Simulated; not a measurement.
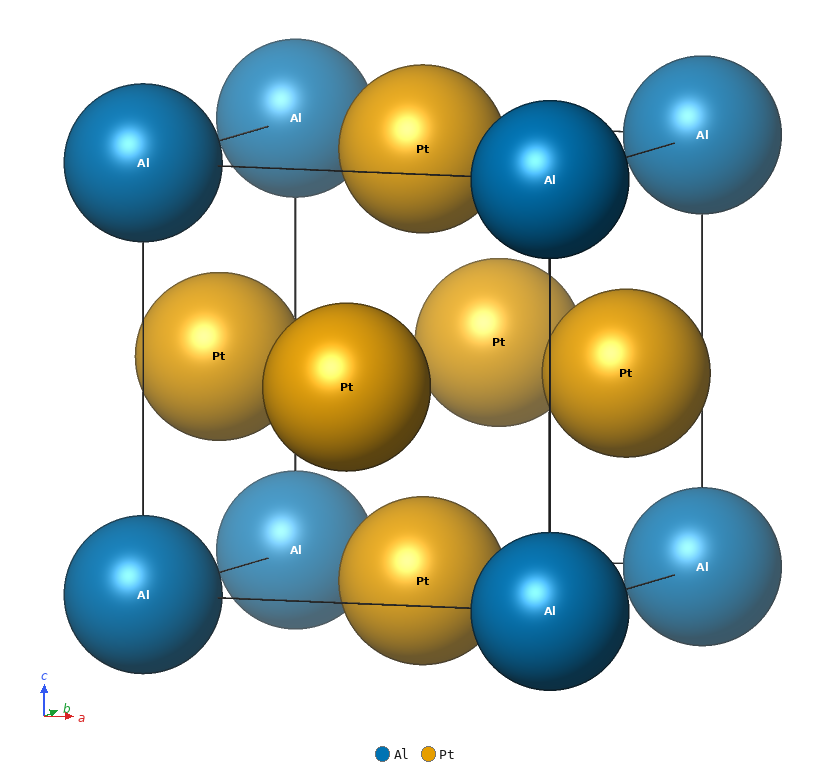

We look at a spheres-only model of the crystal slightly off an axis. One conventional unit cell is framed, with atoms on its boundary repeated.

Q: Find the formula by counting the atoms in the cell.

A: AlPt$_{3}$. The cell holds 1 Al, 3 Pt, counting shared atoms by their share.

Q: Which of the Bravais lattices applies?

A: Primitive cubic.

Q: Give the space group.

A: Pm-3m (No. 221), with Al on 1a and Pt on 3c.

Q: Which known structure type is this?

A: Cu₃Au (L1₂) type.

It goes back to a structure listed in the Materials Project. Earlier steps of the study may have refined or changed the cell and positions. It went into a calculation with the program.

At this level of theory the cell isn't at rest (compressed, at 6 GPa), so its distances can differ from those at equilibrium, the more so the softer the solid.

Timing: the PBE single point behind this (4 atoms in its input) needed 2.9 s (wall time) on one thread (processor not recorded). The program was a development build.
